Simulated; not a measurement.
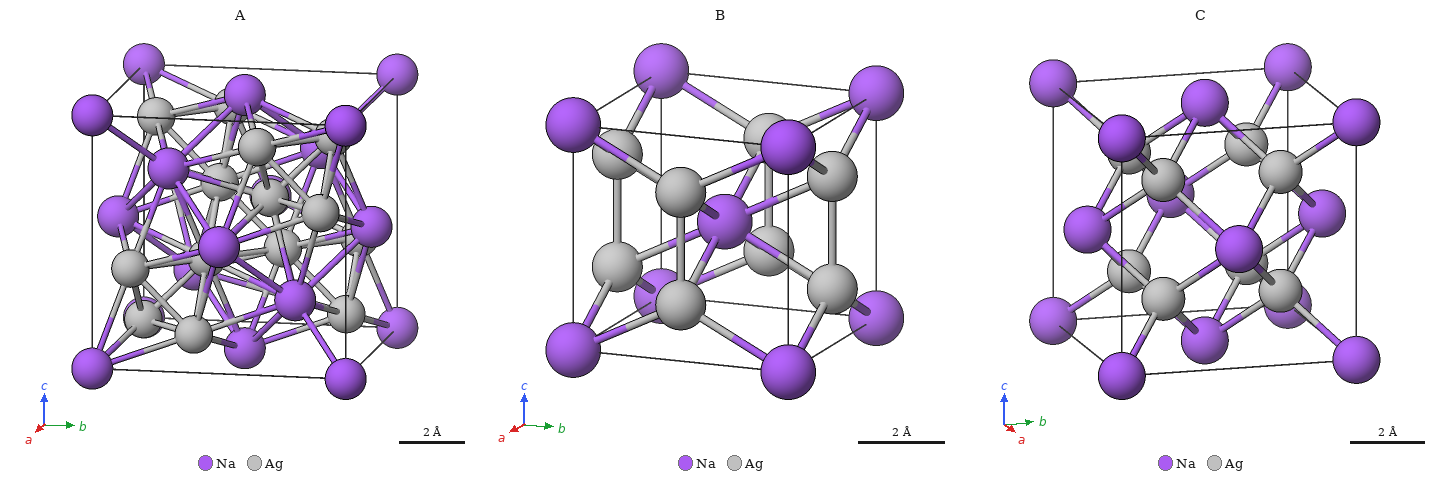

Three structures of NaAg2, each relaxed to rest (conventional cells in solid outline, small ones repeated, each panel with its own scale). Method: DFT PBE, scalar-relativistic, plane waves, PAW, without spin polarisation.

> What are the structures shown?

A: cubic Laves phase (C15, MgCu₂ type), Fd-3m; B: 6 atoms a cell on a body-centred tetragonal lattice, I4/mmm; C: fluorite (CaF₂ type), Fm-3m.

> Which of these is lowest in energy, and how far above it do the others lie?

A, then B (+371 meV/atom) and C (+462 meV/atom), energies at zero smearing.

> Collect the results in a table.

| panel | structure | E − E(lowest) (meV/atom) | volume (Å³/atom) | gap (eV) |
| --- | --- | --- | --- | --- |
| A | Fd-3m | 0 | 21.5 | metal |
| B | I4/mmm | 371 | 26.8 | metal |
| C | Fm-3m | 462 | 24.3 | metal |

Some of these may be structure types tried for this composition rather than known phases, and the most stable form need not be among them. Gaps are taken on the k-mesh or band path of each run.

Timing: 3 timed runs behind this (PBE cell relaxation; inputs of 3 to 6 atoms) needed 27 to 89 s of wall time each, on 1 to 2 threads of Arm Neoverse V1 or Arm Neoverse V2. The hosts were shared, so the times are rough. The program was a development build.
